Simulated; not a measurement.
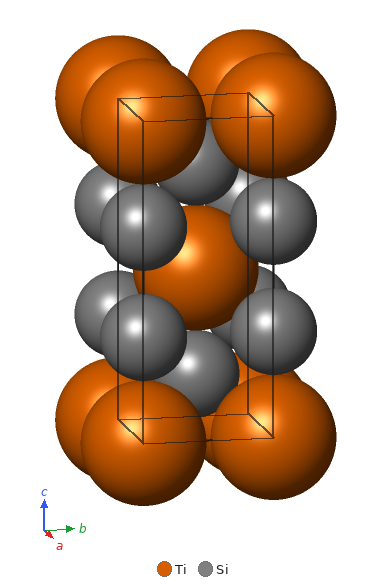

Space-filling representation of a periodic structure, projected slightly off an axis. The lines enclose the conventional unit cell; boundary atoms appear with their images.

TiSi₂, space group Immm (No. 71), a = 2.95 Å, b = 3.39 Å, c = 8.36 Å, α = 90.00°, β = 90.00°, γ = 90.00°.

Setup: unnamed code, DFT r2SCAN, scalar-relativistic, plane waves, PAW; a plane-wave cutoff of 500 eV, k-points about 0.18 Å⁻¹ apart, Gaussian smearing of 0.15 eV, no spin polarisation.

Classify it as metallic or gapped, with the value.

Answer. No gap: in this calculation bands cross the Fermi level.

How far is the cell from zero pressure?

Answer. The computed pressure is 0.0 GPa, close to zero.

Origin of the cell: a structure listed in the Materials Project. Earlier steps of the study, as a rule a relaxation of our own, may have changed the cell and positions, so they can lie some per cent off the listed ones. It went into a calculation with the program.

A run of the r2SCAN single point behind this (3 atoms in its input) needed 45 s (wall time) on one thread of Intel Xeon Platinum 8488C (Sapphire Rapids), with a peak memory of 0.9 GiB. The host was shared with other jobs. The program was a development build.
